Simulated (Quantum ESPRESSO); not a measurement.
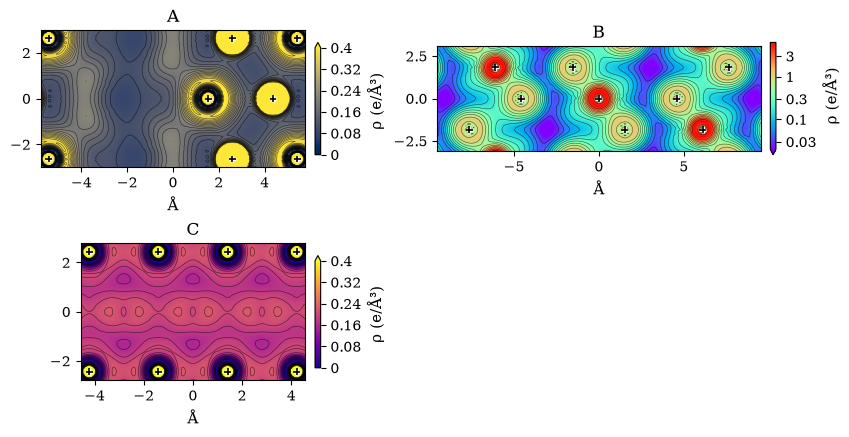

The valence electron density of 3 systems, each on a plane through atoms (crosses mark nuclei in the plane).

The calculation used Kohn-Sham DFT of a periodic cell, PBEsol, GBRV 1.5 PBEsol in Quantum ESPRESSO 7.5.

System 1: MgSi, the (101) plane of the conventional cell. Space group Cmcm; a cell that goes back to a database of computed crystals (as listed there, or changed since), not necessarily the ambient phase.

System 2: MoS2, the (110) plane of the conventional cell. Space group R-3m; not relaxed (largest force 0.7 eV/Å); computed pressure about 3 GPa in this cell.

```
Mo S
1.0
     3.17100    0.00000    0.00000
    -1.58550    2.74617    0.00000
     0.00000    0.00000   18.34499
Mo S
3 6
Cartesian
  0.0000 0.0000 0.0000
  1.5855 0.9154 6.1149
  0.0000 1.8308 12.2301
  0.0000 0.0000 4.5862
  1.5855 0.9154 10.7012
  0.0000 1.8308 16.8163
  1.5855 0.9154 1.5287
  0.0000 1.8308 7.6438
  0.0000 0.0000 13.7587
```

System 3: Al, the (100) plane of the conventional cell. Space group P6₃/mmc; a cell that goes back to a database of computed crystals (as listed there, or changed since), not necessarily the ambient phase.

```
Al
1.0
     2.81246    0.00000    0.00000
    -1.40623    2.43566    0.00000
     0.00000    0.00000    4.86685
Al
2
Direct
  0.33333 0.66667 0.25000
  0.66667 0.33333 0.75000
```

Match each panel to its system.

Panel A is system 1, MgSi: the plane holds Si and Mg. Mg–Si (2.84 Å): ρ is about 0.18 e/Å³ halfway, with its minimum of 0.14 e/Å³ about 1.1 Å from Mg. Panel B is system 2, MoS2: the plane holds Mo and S. Mo–S (2.39 Å): ρ is about 0.6 e/Å³ halfway. Panel C is system 3, Al: the plane holds Al. Al–Al (2.81 Å): ρ at the midpoint is about 0.21 e/Å³.

Cost: 3 timed runs behind this (PBEsol single point; inputs of 2 to 4 atoms) took 6.5 s to 2.2 min of wall time each, on 2 MPI ranks of Arm Neoverse V1 or Arm Neoverse V2. The hosts were shared, so the times are rough.
